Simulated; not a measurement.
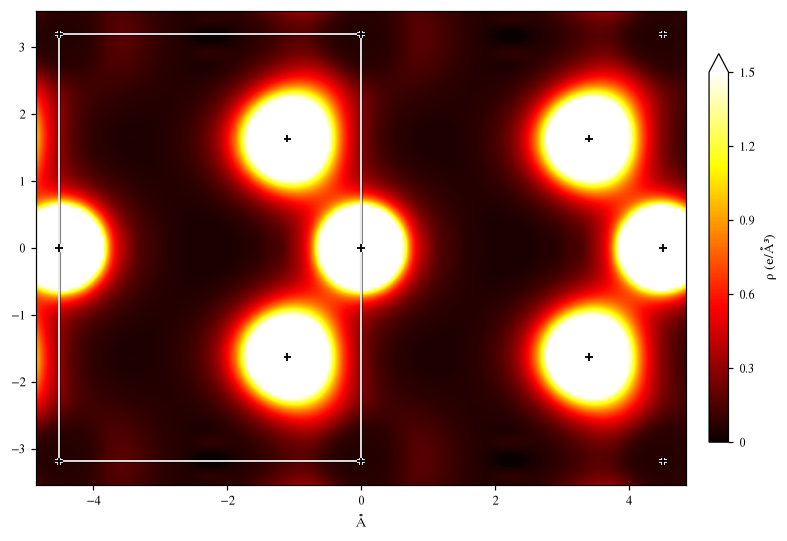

The valence charge density (pseudo) on a plane through atoms (crosses mark nuclei in the plane).

These are results of DFT PBE, scalar-relativistic, plane waves, PAW, not measurements.

Candidates:
A. AlGa₃N₄, a = 4.51 Å, b = 4.51 Å, c = 4.51 Å, α = 90.00°, β = 90.00°, γ = 90.00°. Space group P-43m; a structure from a database of computed crystals, not necessarily the ambient phase.
B. Sn, a = 3.18 Å, b = 3.18 Å, c = 5.83 Å, α = 90.00°, β = 90.00°, γ = 90.00°. Space group I4/mmm.

### Which system is this?

Candidate A: AlGa₃N₄ on the (110) plane of the conventional cell, which holds Al, Ga and N. Al–N (1.91 Å): ρ at the midpoint is about 0.67 e/Å³. Ga–N (1.97 Å): ρ at the midpoint is about 0.71 e/Å³.

Time and hardware: of two timed runs behind this, the shorter took 12 s of wall time and the longer 32 s, on 1 to 2 threads of Intel Xeon at 2.7 GHz. The hosts were shared, and the program was a development build.
